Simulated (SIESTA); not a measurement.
System: MnS, space group F-43m (No. 216).

The given structure:
```yaml
crystal:
  lattice:
    - [0.00000, 2.47346, 2.47346]
    - [2.47346, 0.00000, 2.47346]
    - [2.47346, 2.47346, 0.00000]
  atoms:
    - { symbol: Mn, position: [0.00000, 0.00000, 0.00000] }
    - { symbol: S, position: [0.75000, 0.75000, 0.75000] }
```

Calculation (SIESTA 5.4.2): DFT in numerical atomic orbitals with pseudopotentials, collinear spins; energies at scaled volumes of the given cell, shape and fractions fixed, counted from the fit's minimum, third-order Birch-Murnaghan fit. Level: PBEsol, collinear spin.

k mesh 7×7×7; occupations Fermi–Dirac; smearing width 0.05 eV; potentials PseudoDojo 0.4 standard, converted to PSML, two zetas on semicore shells; program settings basis DZP, mesh cutoff 800 Ry.

Predict the energy, pressure and cell moment against volume. The volume takes the values 14.22, 14.53, 14.83, 15.13, 15.44 Å³/atom.

A third-order Birch–Murnaghan fit gives V0 = 14.99 Å³/atom, B0 = 152 GPa and B′ = 4.7. The energy is 20.27 meV/atom at volume 14.22 Å³/atom and 5.99 meV/atom at 15.44 Å³/atom; the lowest computed point is at volume 15.13 Å³/atom (0.61 meV/atom). The pressure falls from 9.03 GPa at volume 14.22 Å³/atom to −4.24 GPa at 15.44 Å³/atom, and changes sign near 15.00 Å³/atom. The cell moment rises from 0.24 μB at volume 14.22 Å³/atom to 0.31 μB at 15.44 Å³/atom.

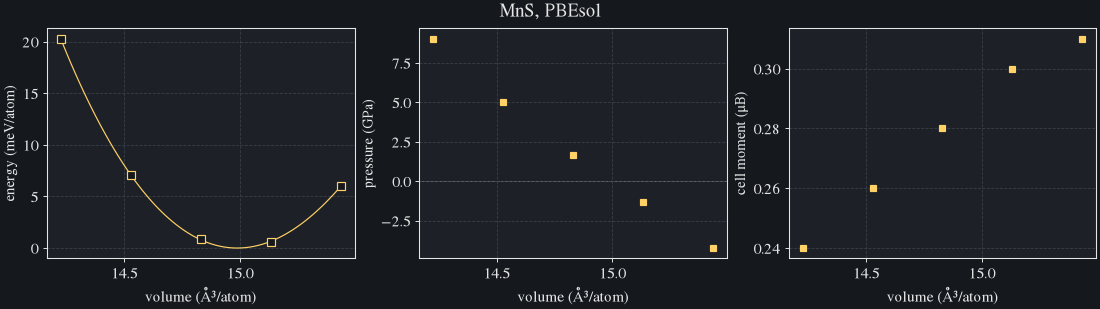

Limits of the calculation: mulliken charges mean little with such far-reaching orbitals; short basis over semicore shells.

Time and hardware: the PBEsol equation of state behind this (2 atoms in its input) took 15 min of wall time on one thread of Intel Xeon 6975P-C (Granite Rapids). The host was shared with other jobs.
